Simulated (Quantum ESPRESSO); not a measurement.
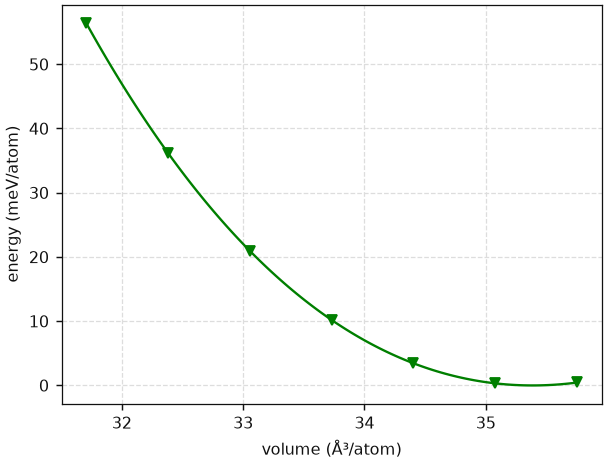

The figure shows the energy against volume for TePb, space group Fm-3m (No. 225).

The given structure:
```yaml
crystal:
  lattice:
    - [0.00000, 3.23100, 3.23100]
    - [3.23100, 0.00000, 3.23100]
    - [3.23100, 3.23100, 0.00000]
  atoms:
    - { symbol: Pb, position: [0.00000, 0.00000, 0.00000] }
    - { symbol: Te, position: [0.50000, 0.50000, 0.50000] }
```

Method: plane-wave DFT, no spin polarisation; energies at scaled volumes of the given cell, shape and fractions fixed, counted from the fit's minimum, third-order Birch-Murnaghan fit (Quantum ESPRESSO 7.5). Level: PBE.

k mesh 7×7×7; occupations Fermi–Dirac; smearing width 0.05 eV; potentials SSSP 1.3 efficiency PBE; wave cutoff 748.3 eV; density cutoff 5987 eV.

This calculation gives: equilibrium volume 35.38 Å³/atom and bulk modulus 38.6 GPa.

Now Pb is replaced by Mg on all its sites, which gives MgTe in the same structure. The second calculation uses k mesh 8×8×8. What happens?

The equilibrium volume falls from 35.38 to 26.61 Å³/atom (−25 %) and the bulk modulus rises from 38.6 to 46.5 GPa (+20 %).

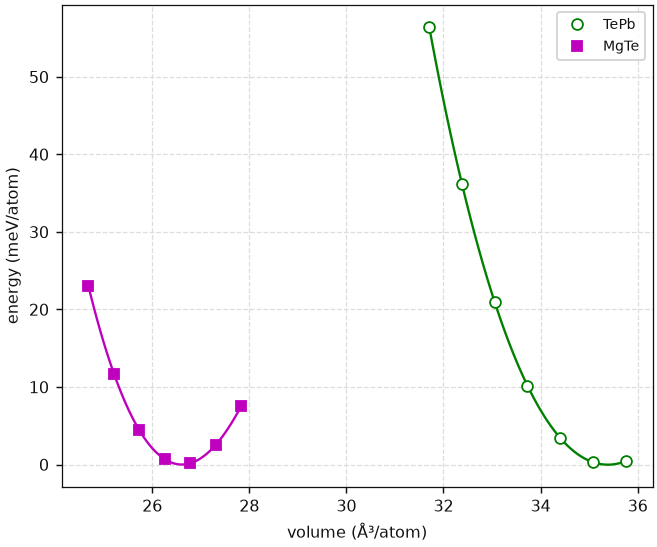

The two results together.

For TePb, limits of the calculation: spin-orbit coupling left out, heavy elements.

V0 and the bulk modulus come from third-order Birch–Murnaghan fits.

Wall-clock times with 2 atoms in the input: PBE single point (5 runs), 15 to 17 s each; PBE equation of state (2 runs), 1.8 to 4.5 min each. They ran on one thread of Arm Neoverse V1 or Intel Xeon Platinum 8488C (Sapphire Rapids). Launch command: `OMP_NUM_THREADS=1 pw.x -in pw.in > pw.out`. This isn't a like-for-like benchmark. The hosts were shared, so the times are rough.
